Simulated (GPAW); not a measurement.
# NaCl (Pm-3m) in GPAW: further runs

One crystal, NaCl, is run at these levels: rSCAN+D4, PBE, r2SCAN; tasks: equation of state, band structure.

Program: GPAW 26.7.0. These are calculated values, not measurements. Logs are shortened: lines on timing, memory, paths and dates and some standing lists are left out, and cuts for length are marked. The log counts tension as positive stress, the text compression.

### Step 1. The crystal as given

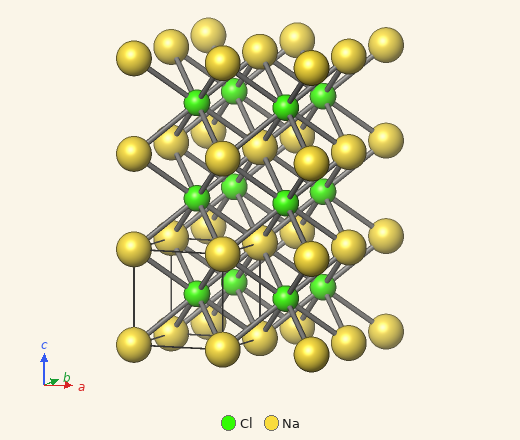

The structure, seen slightly off an axis (chlorine green, sodium yellow).

Measurements of this composition are mostly on another form, of space group No. 225.

### Step 2. Equation of state, rSCAN+D4

run.py reads:

```python
from ase.calculators.mixing import SumCalculator
from ase.eos import EquationOfState
from ase.io import Trajectory
from ase.spacegroup import crystal
from ase.units import GPa
from dftd4.ase import DFTD4
from gpaw import GPAW, PW

# Cl 1b
# Na 1a
atoms = crystal(['Cl', 'Na'],
                basis=[[0.5, 0.5, 0.5],
                       [0.0, 0.0, 0.0]],
                spacegroup=221, setting=1,  # Pm-3m
                cellpar=[3.50219, 3.50219, 3.50219, 90.0, 90.0, 90.0],
                primitive_cell=True)

traj = Trajectory('eos.traj', 'w')
volumes, energies = [], []
for x in [0.94, 0.96, 0.98, 1.0, 1.02, 1.04, 1.06]:
    a = atoms.copy()
    a.set_cell(atoms.cell * x**(1 / 3), scale_atoms=True)
    calc = GPAW(mode=PW(800),
                xc='MGGA_X_RSCAN+MGGA_C_RSCAN',
                kpts={'size': (6, 6, 6), 'gamma': True},
                occupations={'name': 'fermi-dirac', 'width': 0.05},
                nbands=15,
                convergence={'density': 1e-05, 'energy': 1e-05},
                maxiter=150,
                txt=f'eos-{x:.2f}.txt')
    a.calc = SumCalculator([calc, DFTD4(method='rscan')])
    energies.append(a.get_potential_energy())
    volumes.append(a.get_volume())
    p = -a.get_stress()[:3].mean() / GPa
    calc.write(f'eos-{x:.2f}.gpw')
    traj.write(a)
    print(f'{x:.2f} {volumes[-1]:10.4f} A^3 {energies[-1]:14.6f} eV {p:9.3f} GPa', flush=True)

v0, e0, B = EquationOfState(volumes, energies, eos='birchmurnaghan').fit()
print(f'V0 = {v0:.4f} A^3, E0 = {e0:.6f} eV, B0 = {B / GPa:.2f} GPa')
```

Potentials or basis: GPAW PAW data sets (gpaw-data 1.2.1), pw.

Command:

```sh
OMP_NUM_THREADS=1 python run.py
```

The program printed:

```text
__  _  _
 | _ |_)|_||  |
 |__||  | ||/\| - 26.7.0

Input parameters:
  mode=PW(ecut=800.0),
  convergence={'density': 1e-05, 'energy': 1e-05},
  kpts=MonkhorstPack(size=(6, 6, 6), gamma=True),
  maxiter=150,
  nbands=15,
  occupations=Occupations(name='fermi-dirac', width=0.05),
  xc=XC(name='MGGA_X_RSCAN+MGGA_C_RSCAN')

Diagonalizing LCAO Hamiltonian
Converting LCAO to pw mode
   .-------.
  /|       |
 * |       |
 | |  Cl   |
 | .-------.
 |/       /
 Na------*

Atoms  # Å, Bohr magnetons
|   | symbol |        x |        y |        z |    initial magnetic moments |
|---|--------|----------|----------|----------|-----------------------------|
| 0 |     Cl | 1.715348 | 1.715348 | 1.715348 | ( 0.0000,  0.0000,  0.0000) |
| 1 |     Na | 0.000000 | 0.000000 | 0.000000 | ( 0.0000,  0.0000,  0.0000) |

Unit cell  # Å
| periodic |        x |        y |        z |  lengths |    angles |
|----------|----------|----------|----------|----------|-----------|
|      yes | 3.430697 | 0.000000 | 0.000000 | 3.430697 | 90.000000 |
|      yes | 0.000000 | 3.430697 | 0.000000 | 3.430697 | 90.000000 |
|      yes | 0.000000 | 0.000000 | 3.430697 | 3.430697 | 90.000000 |

Number of symmetries: 48
Symmetry operations  # r_c * U_cc + t_c -> r_c
|    | kind |            matrix            |
|----|------|------------------------------|
|  0 |  E   |  1, 0, 0,  0, 1, 0,  0, 0, 1 |
|  1 |  σ   |  1, 0, 0,  0, 1, 0,  0, 0,-1 |
|  2 |  σ   |  1, 0, 0,  0, 0, 1,  0, 1, 0 |
|  3 |  C4  |  1, 0, 0,  0, 0, 1,  0,-1, 0 |
|  4 |  C4  |  1, 0, 0,  0, 0,-1,  0, 1, 0 |
|  5 |  σ   |  1, 0, 0,  0, 0,-1,  0,-1, 0 |
|  6 |  σ   |  1, 0, 0,  0,-1, 0,  0, 0, 1 |
|  7 |  C2  |  1, 0, 0,  0,-1, 0,  0, 0,-1 |
|  8 |  σ   |  0, 1, 0,  1, 0, 0,  0, 0, 1 |
|  9 |  C2  |  0, 1, 0,  1, 0, 0,  0, 0,-1 |
| 10 |  C3  |  0, 1, 0,  0, 0, 1,  1, 0, 0 |
| 11 |  S6  |  0, 1, 0,  0, 0, 1, -1, 0, 0 |
| 12 |  S6  |  0, 1, 0,  0, 0,-1,  1, 0, 0 |
| 13 |  C3  |  0, 1, 0,  0, 0,-1, -1, 0, 0 |
| 14 |  C4  |  0, 1, 0, -1, 0, 0,  0, 0, 1 |
| 15 |  S4  |  0, 1, 0, -1, 0, 0,  0, 0,-1 |
| 16 |  C3  |  0, 0, 1,  1, 0, 0,  0, 1, 0 |
| 17 |  S6  |  0, 0, 1,  1, 0, 0,  0,-1, 0 |
| 18 |  σ   |  0, 0, 1,  0, 1, 0,  1, 0, 0 |
| 19 |  C4  |  0, 0, 1,  0, 1, 0, -1, 0, 0 |
| 20 |  C2  |  0, 0, 1,  0,-1, 0,  1, 0, 0 |
| 21 |  S4  |  0, 0, 1,  0,-1, 0, -1, 0, 0 |
| 22 |  S6  |  0, 0, 1, -1, 0, 0,  0, 1, 0 |
| 23 |  C3  |  0, 0, 1, -1, 0, 0,  0,-1, 0 |
| 24 |  S6  |  0, 0,-1,  1, 0, 0,  0, 1, 0 |
| 25 |  C3  |  0, 0,-1,  1, 0, 0,  0,-1, 0 |
| 26 |  C4  |  0, 0,-1,  0, 1, 0,  1, 0, 0 |
| 27 |  σ   |  0, 0,-1,  0, 1, 0, -1, 0, 0 |
| 28 |  S4  |  0, 0,-1,  0,-1, 0,  1, 0, 0 |
| 29 |  C2  |  0, 0,-1,  0,-1, 0, -1, 0, 0 |
| 30 |  C3  |  0, 0,-1, -1, 0, 0,  0, 1, 0 |
| 31 |  S6  |  0, 0,-1, -1, 0, 0,  0,-1, 0 |
| 32 |  C4  |  0,-1, 0,  1, 0, 0,  0, 0, 1 |
| 33 |  S4  |  0,-1, 0,  1, 0, 0,  0, 0,-1 |
| 34 |  S6  |  0,-1, 0,  0, 0, 1,  1, 0, 0 |
| 35 |  C3  |  0,-1, 0,  0, 0, 1, -1, 0, 0 |
| 36 |  C3  |  0,-1, 0,  0, 0,-1,  1, 0, 0 |
| 37 |  S6  |  0,-1, 0,  0, 0,-1, -1, 0, 0 |
| 38 |  σ   |  0,-1, 0, -1, 0, 0,  0, 0, 1 |
| 39 |  C2  |  0,-1, 0, -1, 0, 0,  0, 0,-1 |
| 40 |  σ   | -1, 0, 0,  0, 1, 0,  0, 0, 1 |
| 41 |  C2  | -1, 0, 0,  0, 1, 0,  0, 0,-1 |
| 42 |  C2  | -1, 0, 0,  0, 0, 1,  0, 1, 0 |
| 43 |  S4  | -1, 0, 0,  0, 0, 1,  0,-1, 0 |
| 44 |  S4  | -1, 0, 0,  0, 0,-1,  0, 1, 0 |
| 45 |  C2  | -1, 0, 0,  0, 0,-1,  0,-1, 0 |
| 46 |  C2  | -1, 0, 0,  0,-1, 0,  0, 0, 1 |
| 47 |  i   | -1, 0, 0,  0,-1, 0,  0, 0,-1 |

BZ-sampling:
  Number of BZ points: 216
  Number of IBZ points: 20

  Monkhorst-Pack size: [6, 6, 6]
  Monkhorst-Pack shift: [0.08333333333333333, 0.08333333333333333, 0.08333333333333333]

K-points  # in reciprocal-cell coordinates
|     |                                coordinates |     weight |
|-----|--------------------------------------------|------------|
|   0 | (  0.00000000,   0.00000000,   0.00000000) | 0.00462963 |
|   1 | (  0.16666667,   0.00000000,   0.00000000) | 0.02777778 |
|   2 | (  0.16666667,   0.16666667,   0.00000000) | 0.05555556 |
|   3 | (  0.16666667,   0.16666667,   0.16666667) | 0.03703704 |
|   4 | (  0.33333333,   0.00000000,   0.00000000) | 0.02777778 |
|   5 | (  0.33333333,   0.16666667,   0.00000000) | 0.11111111 |
|   6 | (  0.33333333,   0.16666667,   0.16666667) | 0.11111111 |
|   7 | (  0.33333333,   0.33333333,   0.00000000) | 0.05555556 |
|   8 | (  0.33333333,   0.33333333,   0.16666667) | 0.11111111 |
|   9 | (  0.33333333,   0.33333333,   0.33333333) | 0.03703704 |
| ... |                                            |            |
|  19 | (  0.50000000,   0.50000000,   0.50000000) | 0.00462963 |

Plane wave coefficients: 2103
Cutoff: 800.0 eV

Spin-components: 1 (collinear spins)
Bands:           15
Projectors:      10
Spin-degeneracy: 2
Datatype:        complex128

Parallelization:
  kpt:    1
  domain: 1
  band:   1

Density:
  Valence electrons: 14.0
  Components: 1
  Grid points: [24 24 24]
  Charge: 0.0  # |e|

Potential:
  Grid points: [24 24 24]

species:
  Cl:
    name:    Chlorine
    Z:       17.0
    valence: 7
    core:    10
    charge:  0.0  # [|e|]
    compensation charges:
      type: gauss
      rc: 0.25  # [Å]
      lmax: 2
    cutoffs:
      filter: 1.40  # [Å]
      core: 1.49  # [Å]
    projectors
    | kind |    occ | energy [eV] | rcut [Å] |
    |------|--------|-------------|----------|
    |   3s |  2.000 |     -20.689 |    0.794 |
    |   3p |  5.000 |      -8.594 |    0.794 |
    |    s |        |       6.523 |    0.794 |
    |    p |        |      18.617 |    0.794 |
    |    d |        |       0.000 |    0.794 |

    Using partial waves for Cl as LCAO basis

  Na:
    name:    Sodium
    Z:       11.0
    valence: 7
    core:    4
    charge:  0.0  # [|e|]
    compensation charges:
      type: gauss
      rc: 0.37  # [Å]
      lmax: 2
    cutoffs:
      filter: 2.17  # [Å]
      core: 2.59  # [Å]
    projectors
    | kind |    occ | energy [eV] | rcut [Å] |
    |------|--------|-------------|----------|
    |   3s |  1.000 |      -2.744 |    1.201 |
    |   2p |  6.000 |     -28.672 |    1.217 |
    |   3p |  0.000 |      -0.743 |    1.217 |
    |    s |        |      24.468 |    1.201 |
    |    d |        |       0.000 |    1.238 |

    Using partial waves for Na as LCAO basis

Reference energy: -16973.559893  # eV

eigensolver:
  PPCG
  Converge bands: occupied
  niter=2

density mixing:
  MSR1-Mixer
  Pratt-step length: 0.05
  Maximum mixing coefficient: 0.75
  Old densities: 10
  SVD Regularization: 0.005
  Good broyden scale: 1.0
  Trust region scale: 1.0
  Backstep threshold: 4.0
  History deletion threshold: 6.0
  Fourier metric: weight=20.0, sigma=0.015

occupation numbers:
  Fermi-Dirac:
    width: 0.0500  # eV

poisson solver:
  ecut: 6400.0  # eV

xc functional:
  name: MGGA_X_RSCAN+MGGA_C_RSCAN with 2 nearest neighbor stencil

convergence criteria:
- Maximum integral of absolute [dens]ity change: 1e-05 electrons / valence electron
- Maximum [total energy] change in last 3 cyles: 1e-05 eV / valence electron
- Maximum integral of absolute [eigenst]ate change: 4e-08 eV^2 / valence electron
maximum number of iterations: 150

SCF iterations
|iter     | |      energy | eigst |  dens |
|---------|-|-------------|-------|-------|
|iter:   1| |  -19.375771 | -0.66 |       |
|iter:   2| |  -17.250533 | -1.40 | -1.36 |
|iter:   3| |-12972.893663 | +3.11 | -1.32 |
|iter:   4| |    8.838185 | +1.73 | +0.97 |
|iter:   5| |  -17.466213 | +1.27 | -0.45 |
|iter:   6| |  -17.192462 | -0.51 | -1.73 |
|iter:   7| |  -17.162902 | -2.31 | -1.64 |
|iter:   8| |  -17.163393 | -3.58 | -2.08 |
|iter:   9| |  -17.162794 | -4.16 | -2.46 |
|iter:  10| |  -17.162763 | -5.53 | -3.03 |
|iter:  11| |  -17.162763c| -7.08 | -3.96 |
|iter:  12| |  -17.162763c| -8.06c| -4.57 |
|iter:  13| |  -17.162763c| -8.41c| -4.78 |
|iter:  14| |  -17.162763c| -8.47c| -5.03c|

Converged in 14 steps
Energy contributions relative to reference atoms: (reference = -16973.559893)

Energy contributions:
  Kinetic:           9.438204
  Coulomb:          -8.351734
  Zero:             -0.075392
  External:          0.000000
  Xc:              -18.173841
  Entropy:          -0.000000
  Spinorbit:         0.000000
  ----------------------------
  Free energy:     -17.162763
  Extrapolated:    -17.162763

dipole moment: (-3.171584, -3.171584, -3.171584)  # |e|*Ang

Fermi level: 4.725
Eigenvalues  # (at kpt = [0.000, 0.000, 0.000])
| band index |      eig [eV] | occ [0-2] |
|------------|---------------|-----------|
|          0 |       -22.122 |     2.000 |
|          1 |       -22.122 |     2.000 |
|          2 |       -22.122 |     2.000 |
|          3 |       -13.505 |     2.000 |
|          4 |         0.110 |     2.000 |
|          5 |         0.110 |     2.000 |
|          6 |         0.110 |     2.000 |
|          7 |         5.625 |     0.000 |
|          8 |         9.743 |     0.000 |
|          9 |         9.743 |     0.000 |
|         10 |        17.196 |     0.000 |
|         11 |        17.196 |     0.000 |
|         12 |        17.320 |     0.000 |
|         13 |        18.203 |     0.000 |
|         14 |        18.203 |     0.000 |

Gap: 4.958 eV
Transition (v -> c):
  (s=0, k=16, n=6, [0.50, 0.50, 0.00]) -> (s=0, k=0, n=7, [0.00, 0.00, 0.00])
Direct/indirect transitions are different
Direct gap: 5.515 eV
Transition at: (s=0, k=0, n=6, [0.00, 0.00, 0.00])

Stress tensor  # eV/Ang^3
|         x |         y |         z |
|-----------|-----------|-----------|
| -0.004191 | -0.000000 |  0.000000 |
| -0.000000 | -0.004191 |  0.000000 |
|  0.000000 |  0.000000 | -0.004191 |

# Writing to eos-0.94.gpw (mode='')
```

It took 5.9 min on 1 thread of Arm Neoverse V1, shared host; peak memory 0.56 GiB.

Results:

```
Equilibrium volume : 20.38 Å³/atom (rough: see the caveat)
Bulk modulus       : 31 GPa (rough)
```

Energy against volume, from the lowest point:
| volume (Å³/atom) | energy (meV/atom) |
| --- | --- |
| 20.189 | 0.00 |
| 20.619 | 0.10 |
| 21.048 | 1.82 |
| 21.478 | 4.98 |
| 21.907 | 9.40 |
| 22.337 | 14.95 |
| 22.766 | 21.48 |

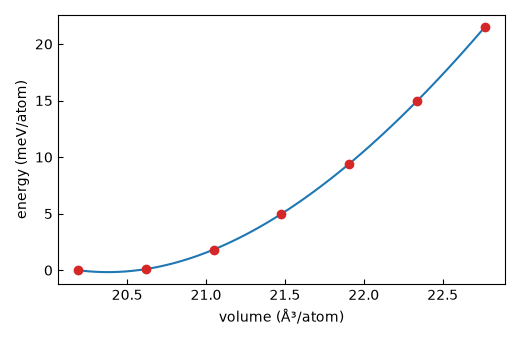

The points and the Birch-Murnaghan fit.

Caveat: the fit and the pressures disagree, or the minimum lies at the end of the range; the PAW data sets were made with another functional, which shifts forces and pressure a little.

### Step 3. Band structure, PBE

run.py reads:

```python
from ase.dft.bandgap import bandgap
from ase.io import read, write
from ase.units import GPa
from gpaw import GPAW, PW, setup_paths

setup_paths.insert(0, '.')

atoms = read('NaCl.cif')

calc = GPAW(mode=PW(800),
            xc='PBE',
            kpts={'size': (6, 6, 6), 'gamma': True},
            occupations={'name': 'fermi-dirac', 'width': 0.05},
            nbands=15,
            convergence={'density': 1e-05, 'energy': 1e-05},
            maxiter=150,
            txt='gpaw.txt')
atoms.calc = calc
energy = atoms.get_potential_energy()
forces = atoms.get_forces()
stress = atoms.get_stress()
calc.write('gs.gpw')
write('result.traj', atoms)
print(f'Energy: {energy:.6f} eV')
print('Forces (eV/A):')
print(forces.round(4))
print('Stress (GPa):', (stress / GPa).round(3))
print('Fermi level:', round(calc.get_fermi_level(), 4), 'eV')
print(f'Gap: {bandgap(calc)[0]:.4f} eV, direct: {bandgap(calc, direct=True)[0]:.4f} eV')

path = atoms.cell.bandpath('GXMGRX,MR', npoints=100, eps=1e-4)
bs_calc = calc.fixed_density(kpts=path, symmetry='off', nbands=26,
                             convergence={'bands': 'CBM+6.0', 'eigenstates': 1e-6}, txt='bands.txt')
bs = bs_calc.band_structure()
bs.write('bs.json')
print(f'Gap on the path: {bandgap(bs_calc)[0]:.4f} eV')
```

NaCl.cif reads:

```cif
data_NaCl
_cell_length_a 3.50219000
_cell_length_b 3.50219000
_cell_length_c 3.50219000
_cell_angle_alpha 90.00000000
_cell_angle_beta 90.00000000
_cell_angle_gamma 90.00000000
_space_group_name_H-M_alt 'Pm-3m'
_space_group_name_Hall '-P 4 2 3'
_space_group_IT_number 221
loop_
_space_group_symop_operation_xyz
'x,y,z'
'-x,-y,-z'
'-y,x,z'
'y,-x,-z'
'-x,-y,z'
'x,y,-z'
'y,-x,z'
'-y,x,-z'
'x,-y,-z'
'-x,y,z'
'-y,-x,-z'
'y,x,z'
'-x,y,-z'
'x,-y,z'
'y,x,-z'
'-y,-x,z'
'z,x,y'
'-z,-x,-y'
'z,-y,x'
'-z,y,-x'
'z,-x,-y'
'-z,x,y'
'z,y,-x'
'-z,-y,x'
'-z,x,-y'
'z,-x,y'
'-z,-y,-x'
'z,y,x'
'-z,-x,y'
'z,x,-y'
'-z,y,x'
'z,-y,-x'
'y,z,x'
'-y,-z,-x'
'x,z,-y'
'-x,-z,y'
'-y,z,-x'
'y,-z,x'
'-x,z,y'
'x,-z,-y'
'-y,-z,x'
'y,z,-x'
'-x,-z,-y'
'x,z,y'
'y,-z,-x'
'-y,z,x'
'x,-z,y'
'-x,z,-y'
loop_
_atom_site_label
_atom_site_type_symbol
_atom_site_symmetry_multiplicity
_atom_site_Wyckoff_symbol
_atom_site_fract_x
_atom_site_fract_y
_atom_site_fract_z
_atom_site_occupancy
Cl1 Cl 1 b 0.5000000000 0.5000000000 0.5000000000 1
Na1 Na 1 a 0.0000000000 0.0000000000 0.0000000000 1
```

Potentials or basis: PAW data sets generated in the run's folder for this functional, pw.

Command:

```sh
gpaw-setup -f PBE Cl Na
OMP_NUM_THREADS=1 python run.py
```

It took 56 s on 1 thread of Arm Neoverse V1, shared host; peak memory 0.31 GiB.

It converged, with:

| Item | Value |
| --- | --- |
| Free energy | -6.4658 eV |
| Pressure | 0.1 GPa |
| Band gap on the k mesh | 3.98 eV, indirect (least direct gap 4.47 eV) |
| Band gap along the path | 3.98 eV, indirect (least direct gap 4.47 eV) |

Levels at the corners of the path, in eV from the valence-band top:
| point | band 5 | band 6 | band 7 | band 8 | band 9 | band 10 |
| --- | --- | --- | --- | --- | --- | --- |
| Γ | -0.49 | -0.49 | -0.49 | 3.98 | 8.53 | 8.53 |
| X | -2.94 | -0.26 | -0.26 | 6.91 | 8.57 | 10.40 |
| M | -2.26 | -2.26 | 0.00 | 5.53 | 9.83 | 11.04 |
| Γ | -0.49 | -0.49 | -0.49 | 3.98 | 8.53 | 8.53 |
| R | -1.84 | -1.84 | -1.84 | 7.10 | 7.10 | 7.10 |
| X | -2.94 | -0.26 | -0.26 | 6.91 | 8.57 | 10.40 |
| M | -2.26 | -2.26 | 0.00 | 5.53 | 9.83 | 11.04 |
| R | -1.84 | -1.84 | -1.84 | 7.10 | 7.10 | 7.10 |

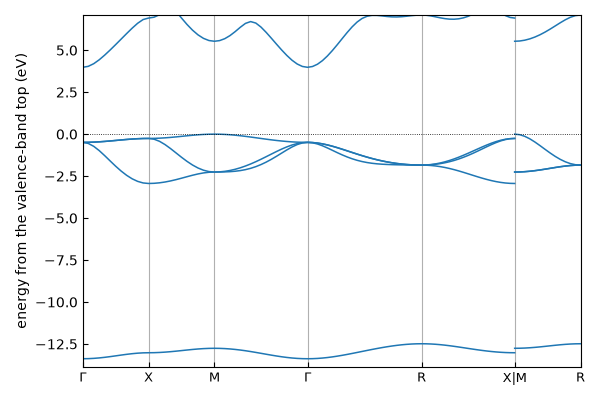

Bands along the path. Deeper bands lie below the picture.

PBE gaps usually lie below the measured ones, often by a third to a half.

(Continued in part 2 of 2.)
